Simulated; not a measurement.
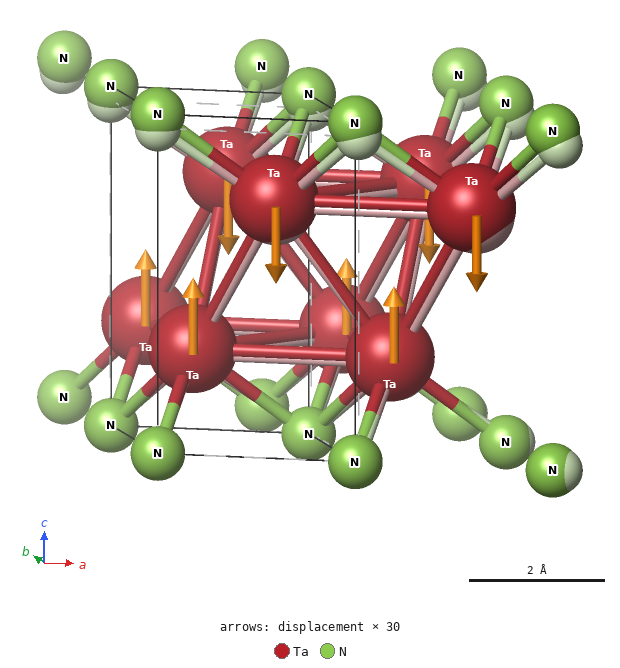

A symmetric starting cell of Ta2N, drawn pale, and a changed version of it, drawn solid. The orange arrows show how the atoms are displaced (without the part that the change of the cell carries along), magnified 30 times. Besides, the cell is strained by +4.3 % along c and −1.7 % across it (volume +0.9 %). Style: ball-and-stick. Shown: the cell of the calculation, repeated 2 × 2 × 1 with one cell outlined, slightly off an axis.

Level of theory: DFT PBEsol, scalar-relativistic, plane waves, PAW. Settings: plane-wave cutoff 420 eV; k-point mesh 15 × 15 × 10; occupations gaussian; smearing width 0.1 eV; no spin polarisation.

Describe the displacements and the computed response.

The Ta atoms are displaced by 0.04 Å relative to the cell. No relaxation follows. The starting cell wasn't computed here and needn't be at equilibrium, so the pressure needn't be due to the change alone. Near-neighbour distances before and after: Ta–Ta 3.063 → 3.198 Å, Ta–Ta 3.113 → 3.061 Å, N–Ta 2.184 → 2.213 Å. The space group stays P-3m1 (No. 164). The pressure is −12.7 GPa (not all of it need come from the change, since the unchanged cell can be under pressure at this level too). The principal stresses (compression positive) are −18.0 GPa along c and −10.1 GPa across it. The largest forces, 0.9 eV/Å, act on 2 Ta atoms of the calculation's cell. The forces point straight back along the displacements (cosine −1.00).

The PBEsol single point behind this (3 atoms in its input) needed 19 s of wall time on one thread (processor not recorded). The command was `dft run input.yaml --threads 1 --pin off --max-ram 1331MiB --backend cpu --events-out ev --progress --plain --runs-dir out`. The program was a development build.
